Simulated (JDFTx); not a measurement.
# Geometry relaxation of TiC (part 2 of 2)

Continued. System: TiC (Fm-3m, 2 atoms in the cell). Method: Kohn-Sham DFT of a periodic cell, PBE with D3(BJ), PseudoDojo-SR-PBE-0.5-standard, no spin polarisation (JDFTx 1.7.0 (patched build)); cutoff 1142.88 eV, 11×11×11 k-mesh, fermi-dirac of 0.05 eV. The structure derives from a Materials Project entry.

Geometry of the input (Å; fractional positions):
```
0.0000  2.1657  2.1657
2.1657  0.0000  2.1657
2.1657  2.1657  0.0000
Ti 0.0000  0.0000  0.0000
C  0.5000  0.5000  0.5000
```

### Log, continued
```
-------- Electronic minimization -----------
Will mix electronic density at each iteration.
	FillingsUpdate:  mu: +0.546108150  nElectrons: 16.000000
	FillingsUpdate:  mu: +0.561202328  nElectrons: 16.000000
SCF: Cycle:  0   F: -64.136183934982924   dF: +7.518e-05   |Residual|: 1.129e-02   |deigs|: 2.945e-04
	FillingsUpdate:  mu: +0.561306441  nElectrons: 16.000000
SCF: Cycle:  1   F: -64.136322219831300   dF: -1.383e-04   |Residual|: 6.897e-03   |deigs|: 2.458e-03
	FillingsUpdate:  mu: +0.561365491  nElectrons: 16.000000
SCF: Cycle:  2   F: -64.136419750999892   dF: -9.753e-05   |Residual|: 6.955e-04   |deigs|: 1.085e-03
	FillingsUpdate:  mu: +0.561461479  nElectrons: 16.000000
SCF: Cycle:  3   F: -64.136419983971038   dF: -2.330e-07   |Residual|: 2.312e-04   |deigs|: 1.228e-04
	FillingsUpdate:  mu: +0.561467244  nElectrons: 16.000000
SCF: Cycle:  4   F: -64.136420014962823   dF: -3.099e-08   |Residual|: 1.452e-04   |deigs|: 5.231e-06
	FillingsUpdate:  mu: +0.561455343  nElectrons: 16.000000
SCF: Cycle:  5   F: -64.136420026062353   dF: -1.110e-08   |Residual|: 3.191e-05   |deigs|: 3.107e-05
	FillingsUpdate:  mu: +0.561457106  nElectrons: 16.000000
SCF: Cycle:  6   F: -64.136420028817867   dF: -2.756e-09   |Residual|: 1.101e-05   |deigs|: 4.974e-06
	FillingsUpdate:  mu: +0.561457439  nElectrons: 16.000000
SCF: Cycle:  7   F: -64.136420029087603   dF: -2.697e-10   |Residual|: 5.550e-06   |deigs|: 8.728e-07
	FillingsUpdate:  mu: +0.561457870  nElectrons: 16.000000
SCF: Cycle:  8   F: -64.136420029217021   dF: -1.294e-10   |Residual|: 1.085e-06   |deigs|: 1.171e-06
SCF: Converged (|Delta E|<1.000000e-09 for 2 iters).

Setting wave functions to eigenvectors of Hamiltonian

Computing DFT-D3 correction:
# coordination-number Ti 15.261
# coordination-number C 5.994
# diagonal-C6 Ti 321.59
# diagonal-C6 C 18.21
EvdW_6 =   -0.019222
EvdW_8 =   -0.014473
# Lattice vectors:
R =
[            0      4.05521      4.05521  ]
[      4.05521            0      4.05521  ]
[      4.05521      4.05521            0  ]
unit cell volume = 133.373

# Strain tensor in Cartesian coordinates:
[  -0.00914027            0            0  ]
[            0  -0.00914027            0  ]
[            0            0  -0.00914027  ]

# Stress tensor in Cartesian coordinates [Eh/a0^3]:
[  1.71911e-06            0            0  ]
[            0  1.71911e-06            0  ]
[            0            0  1.71911e-06  ]

# Ionic positions in lattice coordinates:
ion Ti   0.000000000000000  -0.000000000000000  -0.000000000000000 1
ion C   0.500000000000000   0.500000000000000   0.500000000000000 1

# Forces in Cartesian coordinates:
force Ti   0.000000000000000   0.000000000000000  -0.000000000000000 1
force C   0.000000000000000  -0.000000000000000  -0.000000000000000 1

# Energy components:
   Eewald =      -51.6738176671247231
       EH =       11.2306869599569961
     Eloc =      -41.9925625708401782
      Enl =        0.5337179471561451
     EvdW =       -0.0336957078444197
      Exc =      -10.9050943917588050
 Exc_core =        1.3377161740020687
       KE =       27.3667153641381837
-------------------------------------
     Etot =      -64.1363338923147239
       TS =        0.0000861369022918
-------------------------------------
        F =      -64.1364200292170210

LatticeMinimize: Iter:   2  F: -64.136420029217021  |grad|_K:  7.702e-05  alpha:  1.000e+00  linmin: -1.000e+00

#--- Lowdin population analysis ---
# oxidation-state Ti +0.835
# oxidation-state C -0.791

Computing DFT-D3 correction:
# coordination-number Ti 15.263
# coordination-number C 5.994
# diagonal-C6 Ti 321.59
# diagonal-C6 C 18.21
EvdW_6 =   -0.019226
EvdW_8 =   -0.014476

-------- Electronic minimization -----------
Will mix electronic density at each iteration.
	FillingsUpdate:  mu: +0.561457870  nElectrons: 16.000000
	FillingsUpdate:  mu: +0.561572880  nElectrons: 16.000000
SCF: Cycle:  0   F: -64.136420040865957   dF: +1.788e-09   |Residual|: 5.327e-05   |deigs|: 1.666e-07
	FillingsUpdate:  mu: +0.561573228  nElectrons: 16.000000
SCF: Cycle:  1   F: -64.136420051576820   dF: -1.071e-08   |Residual|: 1.574e-05   |deigs|: 1.223e-05
	FillingsUpdate:  mu: +0.561573962  nElectrons: 16.000000
SCF: Cycle:  2   F: -64.136420051812408   dF: -2.356e-10   |Residual|: 1.050e-05   |deigs|: 2.697e-06
	FillingsUpdate:  mu: +0.561575872  nElectrons: 16.000000
SCF: Cycle:  3   F: -64.136420051314659   dF: +4.977e-10   |Residual|: 1.885e-05   |deigs|: 1.860e-06
	FillingsUpdate:  mu: +0.561574846  nElectrons: 16.000000
SCF: Cycle:  4   F: -64.136420051856774   dF: -5.421e-10   |Residual|: 2.492e-06   |deigs|: 1.839e-06
	FillingsUpdate:  mu: +0.561574932  nElectrons: 16.000000
SCF: Cycle:  5   F: -64.136420051867503   dF: -1.073e-11   |Residual|: 4.846e-07   |deigs|: 2.200e-07
SCF: Converged (|Delta E|<1.000000e-09 for 2 iters).

Setting wave functions to eigenvectors of Hamiltonian

Computing DFT-D3 correction:
# coordination-number Ti 15.263
# coordination-number C 5.994
# diagonal-C6 Ti 321.59
# diagonal-C6 C 18.21
EvdW_6 =   -0.019226
EvdW_8 =   -0.014476
# Lattice vectors:
R =
[            0      4.05496      4.05496  ]
[      4.05496            0      4.05496  ]
[      4.05496      4.05496            0  ]
unit cell volume = 133.349

# Strain tensor in Cartesian coordinates:
[  -0.00919983            0            0  ]
[            0  -0.00919983            0  ]
[            0            0  -0.00919983  ]

# Stress tensor in Cartesian coordinates [Eh/a0^3]:
[  1.18938e-07            0            0  ]
[            0  1.18938e-07            0  ]
[            0            0  1.18938e-07  ]

# Ionic positions in lattice coordinates:
ion Ti   0.000000000000000   0.000000000000000  -0.000000000000000 1
ion C   0.500000000000000   0.500000000000000   0.500000000000000 1

# Forces in Cartesian coordinates:
force Ti   0.000000000000000   0.000000000000000   0.000000000000000 1
force C  -0.000000000000000   0.000000000000000  -0.000000000000000 1

# Energy components:
   Eewald =      -51.6769241782572450
       EH =       11.2295233799122585
     Eloc =      -41.9886145234836121
      Enl =        0.5336922329665245
     EvdW =       -0.0337020233153543
      Exc =      -10.9052501806035131
 Exc_core =        1.3377161747118993
       KE =       27.3672252093417825
-------------------------------------
     Etot =      -64.1363339087272522
       TS =        0.0000861431402519
-------------------------------------
        F =      -64.1364200518675034

LatticeMinimize: Iter:   3  F: -64.136420051867503  |grad|_K:  5.328e-06  alpha:  1.000e+00  linmin: -1.000e+00

#--- Lowdin population analysis ---
# oxidation-state Ti +0.835
# oxidation-state C -0.791

Computing DFT-D3 correction:
# coordination-number Ti 15.263
# coordination-number C 5.995
# diagonal-C6 Ti 321.59
# diagonal-C6 C 18.21
EvdW_6 =   -0.019226
EvdW_8 =   -0.014476

-------- Electronic minimization -----------
Will mix electronic density at each iteration.
	FillingsUpdate:  mu: +0.561574932  nElectrons: 16.000000
	FillingsUpdate:  mu: +0.561582662  nElectrons: 16.000000
SCF: Cycle:  0   F: -64.136420051931012   dF: +8.512e-12   |Residual|: 2.913e-06   |deigs|: 4.389e-08
	FillingsUpdate:  mu: +0.561582663  nElectrons: 16.000000
SCF: Cycle:  1   F: -64.136420051981659   dF: -5.065e-11   |Residual|: 1.046e-06   |deigs|: 6.902e-07
	FillingsUpdate:  mu: +0.561582726  nElectrons: 16.000000
SCF: Cycle:  2   F: -64.136420051981545   dF: +1.137e-13   |Residual|: 6.696e-07   |deigs|: 1.074e-07
	FillingsUpdate:  mu: +0.561582866  nElectrons: 16.000000
SCF: Cycle:  3   F: -64.136420051981460   dF: +8.527e-14   |Residual|: 3.975e-07   |deigs|: 3.910e-07
	FillingsUpdate:  mu: +0.561582825  nElectrons: 16.000000
SCF: Cycle:  4   F: -64.136420051981830   dF: -3.695e-13   |Residual|: 5.219e-08   |deigs|: 1.927e-07
	FillingsUpdate:  mu: +0.561582832  nElectrons: 16.000000
SCF: Cycle:  5   F: -64.136420051982100   dF: -2.700e-13   |Residual|: 9.372e-08   |deigs|: 6.800e-08
SCF: Converged (|Delta E|<1.000000e-09 for 2 iters).

Setting wave functions to eigenvectors of Hamiltonian

Computing DFT-D3 correction:
# coordination-number Ti 15.263
# coordination-number C 5.995
# diagonal-C6 Ti 321.59
# diagonal-C6 C 18.21
EvdW_6 =   -0.019226
EvdW_8 =   -0.014476
# Lattice vectors:
R =
[            0      4.05495      4.05495  ]
[      4.05495            0      4.05495  ]
[      4.05495      4.05495            0  ]
unit cell volume = 133.348

# Strain tensor in Cartesian coordinates:
[  -0.00920382            0            0  ]
[            0  -0.00920382            0  ]
[            0            0  -0.00920382  ]

# Stress tensor in Cartesian coordinates [Eh/a0^3]:
[  1.07388e-08            0            0  ]
[            0  1.07388e-08            0  ]
[            0            0  1.07388e-08  ]

# Ionic positions in lattice coordinates:
ion Ti   0.000000000000000   0.000000000000000  -0.000000000000000 1
ion C   0.500000000000000   0.500000000000000   0.500000000000000 1

# Forces in Cartesian coordinates:
force Ti  -0.000000000000000  -0.000000000000000  -0.000000000000000 1
force C  -0.000000000000000  -0.000000000000000   0.000000000000000 1

# Energy components:
   Eewald =      -51.6771319817594375
       EH =       11.2294472676607278
     Eloc =      -41.9883534987674025
      Enl =        0.5336898683614476
     EvdW =       -0.0337024458052032
      Exc =      -10.9052608316447710
 Exc_core =        1.3377161747589237
       KE =       27.3672615388840761
-------------------------------------
     Etot =      -64.1363339083116415
       TS =        0.0000861436704638
-------------------------------------
        F =      -64.1364200519820997

LatticeMinimize: Iter:   4  F: -64.136420051982100  |grad|_K:  4.810e-07  alpha:  1.000e+00  linmin: -1.000e+00
LatticeMinimize: Converged (|Delta F|<1.000000e-06 for 2 iters).

#--- Lowdin population analysis ---
# oxidation-state Ti +0.835
# oxidation-state C -0.791

Dumping 'run.eigStats' ...
	eMin: -1.516496 at state 0 ( [ +0.000000 +0.000000 +0.000000 ] spin 0 )
	HOMO: +0.556964 at state 34 ( [ +0.000000 +0.454545 +0.454545 ] spin 0 )
	mu  : +0.561583
	LUMO: +0.564899 at state 1 ( [ +0.000000 +0.000000 +0.090909 ] spin 0 )
	eMax: +1.081480 at state 54 ( [ +0.181818 +0.454545 -0.363636 ] spin 0 )
	HOMO-LUMO gap: +0.007936
	Optical gap  : +0.010599 at state 1 ( [ +0.000000 +0.000000 +0.090909 ] spin 0 )
Done!
```

### Trajectory as extended XYZ (Å, eV, eV/Å), 5 frames, from step=0 to step=4
```
2
Lattice="0.0000 2.1657 2.1657 2.1657 0.0000 2.1657 2.1657 2.1657 0.0000" Properties=species:S:1:pos:R:3:forces:R:3 step=0 energy=-1745.22849
Ti    0.0000    0.0000    0.0000    0.0000   0.0000   0.0000
C     2.1657    2.1657    2.1657    0.0000   0.0000   0.0000
2
Lattice="0.0000 2.1631 2.1631 2.1631 0.0000 2.1631 2.1631 2.1631 0.0000" Properties=species:S:1:pos:R:3:forces:R:3 step=1 energy=-1745.23154
Ti    0.0000    0.0000    0.0000    0.0000   0.0000   0.0000
C     2.1631    2.1631    2.1631    0.0000   0.0000   0.0000
2
Lattice="0.0000 2.1459 2.1459 2.1459 0.0000 2.1459 2.1459 2.1459 0.0000" Properties=species:S:1:pos:R:3:forces:R:3 step=2 energy=-1745.24090
Ti    0.0000    0.0000    0.0000    0.0000   0.0000   0.0000
C     2.1459    2.1459    2.1459    0.0000   0.0000   0.0000
2
Lattice="0.0000 2.1458 2.1458 2.1458 0.0000 2.1458 2.1458 2.1458 0.0000" Properties=species:S:1:pos:R:3:forces:R:3 step=3 energy=-1745.24090
Ti    0.0000    0.0000    0.0000    0.0000   0.0000   0.0000
C     2.1458    2.1458    2.1458    0.0000   0.0000   0.0000
2
Lattice="0.0000 2.1458 2.1458 2.1458 0.0000 2.1458 2.1458 2.1458 0.0000" Properties=species:S:1:pos:R:3:forces:R:3 step=4 energy=-1745.24090
Ti    0.0000    0.0000    0.0000    0.0000   0.0000   0.0000
C     2.1458    2.1458    2.1458    0.0000   0.0000   0.0000
```

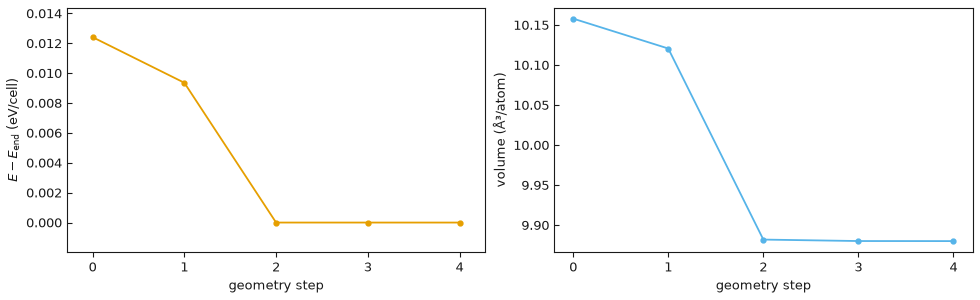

Progress of the relaxation, step by step (steps are counted from 0).

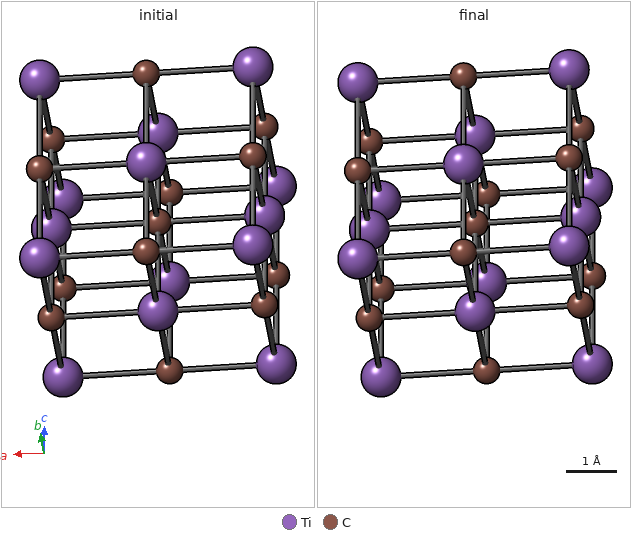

Before (left) and after (right) the relaxation, at one scale (ball-and-stick view of the cell 4 times as large as that of the calculation, set on its symmetry axes, seen at an oblique angle). No atom moves by more than 0.005 Å relative to the cell. The volume changes by −2.7 %, with a = b = c 4.331 → 4.292 Å (−0.9 %). Among the contacts that change: Ti1–C2 2.166 → 2.146 Å. The space group stays Fm-3m (No. 225). Over 4 geometry steps the energy falls by 12.4 meV per cell of the calculation. All forces vanish by symmetry, so only the cell relaxes. (Atoms are counted from 1 in the order of the input.)

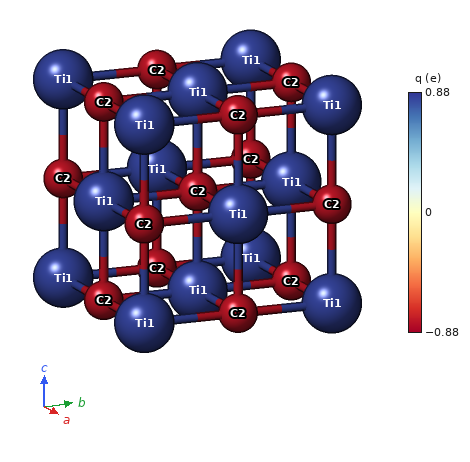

Löwdin charges, as the colour of each atom (ball-and-stick view of the cell 4 times as large as that of the calculation, set on its symmetry axes, seen slightly off an axis; atoms are numbered from 1 in the order of the input). By element: Ti +0.83 and C −0.79 e.

### Key numbers

- outcome: converged
- space group (tolerance 0.01 Å): Fm-3m (225)
- electrons treated: 16
- free energy: −1745.2409 eV
- Fermi energy: 15.281 eV
- gap on the k-point mesh: none (metallic)
- pressure: 0.00 GPa
- final volume: 19.76 Å³
- largest force (length of the vector) at the end: under 0.001 eV/Å
- final cell: a = 3.035 Å, b = 3.035 Å, c = 3.035 Å, α = 60.00°, β = 60.00°, γ = 60.00°
- hardware: 1 thread of Arm Neoverse V1, 24 GiB of memory available, shared host
